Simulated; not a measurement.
MgSc

Input

```
crystal:
  lattice:
    - [3.59645124, 0.0, 0.0]
    - [0.0, 3.59645124, 0.0]
    - [0.0, 0.0, 3.59645124]
  atoms:
    - { symbol: Mg, position: [0.0, 0.0, 0.0] }
    - { symbol: Sc, position: [0.5, 0.5, 0.5], spin: 1.0 }
magnetization:
  spin_polarized: true
kpoints:
  mp_grid: { grid: [8, 8, 8] }
scf:
  occupations: { method: fermi_dirac, width: 0.05 }
  lower_state_search: "off"
hamiltonian:
  xc: r2scan
  pseudopotentials: { kind: paw }
output:
  forces: true
  stress: true
  eigenvalues: true
  populations: true
  dos: { projected: true, de: 0.1, e_range: [-8, 5] }
  write_density: true
  write_potential: true
  elf: true
  volumetric_format: npy
```

Command:

```sh
dft run input.yaml --threads 1 --pin off --max-ram 3072MiB --backend cpu --events-out ev --progress --plain --runs-dir out
```

Below, planes, directions and counts refer to the conventional cell (a = 3.60 Å, b = 3.60 Å, c = 3.60 Å, α = 90.00°, β = 90.00°, γ = 90.00°).

Space group Pm-3m; a structure from a database of computed crystals, not necessarily the ambient phase; the program warned that a starting moment wasn't kept; spin-polarised, but the moments vanished.

Level of theory: DFT, r2SCAN, PAW with the program's default frozen-core files, scalar-relativistic.

The density is the valence pseudo-density of a PAW calculation; it isn't the true density close to the nuclei.

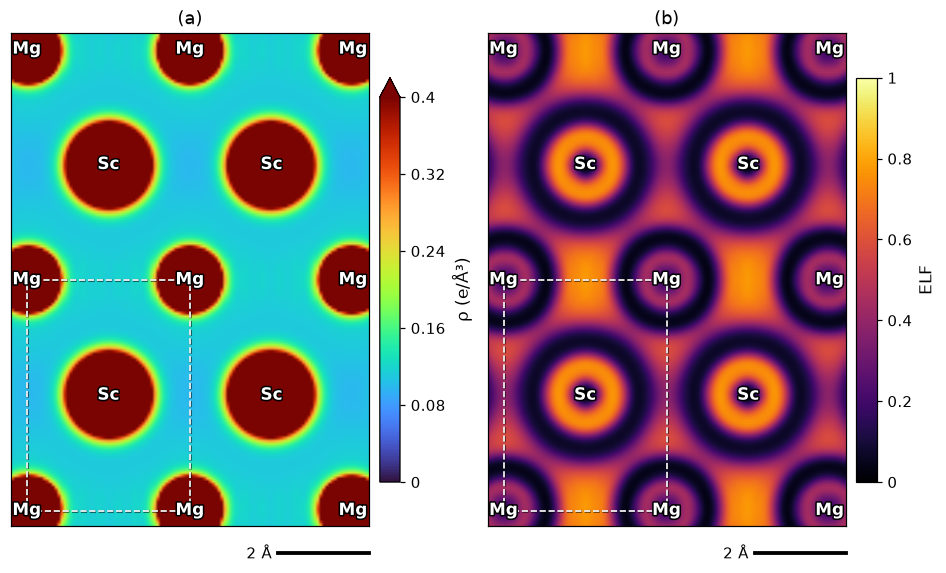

Figure 1. (a) valence charge density (pseudo); (b) ELF on the (101̄) plane of the conventional cell.

Question: What does the map show?

Answer: The plane passes through Mg and Sc nuclei.
Mg–Sc (3.11 Å): the density is about 0.11 e/Å³ at the midpoint; the ELF is about 0.30 at the midpoint.
Between the atoms the lowest density in this plane is 0.1 e/Å³.
The features right at Sc lie inside the PAW spheres, where the map follows smoothed inner orbitals and isn't to be read closely.

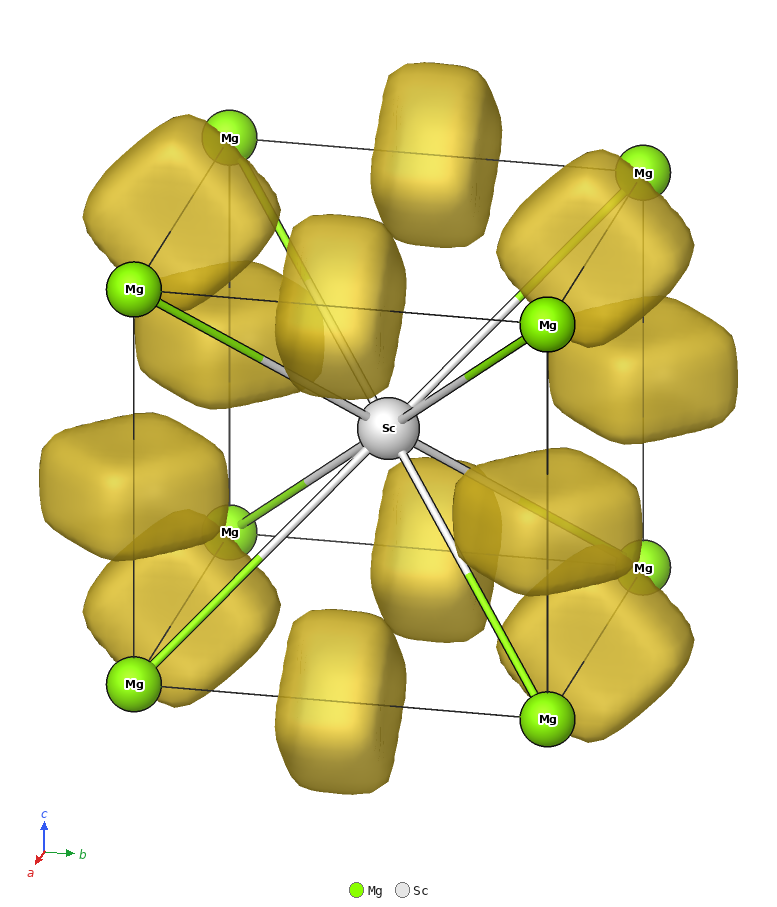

Figure 2. Isosurface of the electron localisation function at 0.65 (yellow), seen at an oblique angle. Core shells and regions of very low density are left out. Sticks mark near contacts.

Question: Describe the localisation domains.

Answer: At this value the surface marks out three pockets between the atoms, centred on no nucleus (multi-centre or interstitial), counted in one cell of 2 atoms. Any copies at cell faces, edges or corners count once.

Question: Does the calculation give a band gap?

Answer: It has no gap at the Fermi level in this calculation.

Time and hardware: the run behind this (2 atoms in its input) took 27 s of wall time on one thread of Arm Neoverse V1, with a peak memory of 0.42 GiB. The host was shared, so the time is rough. The program was a development build.
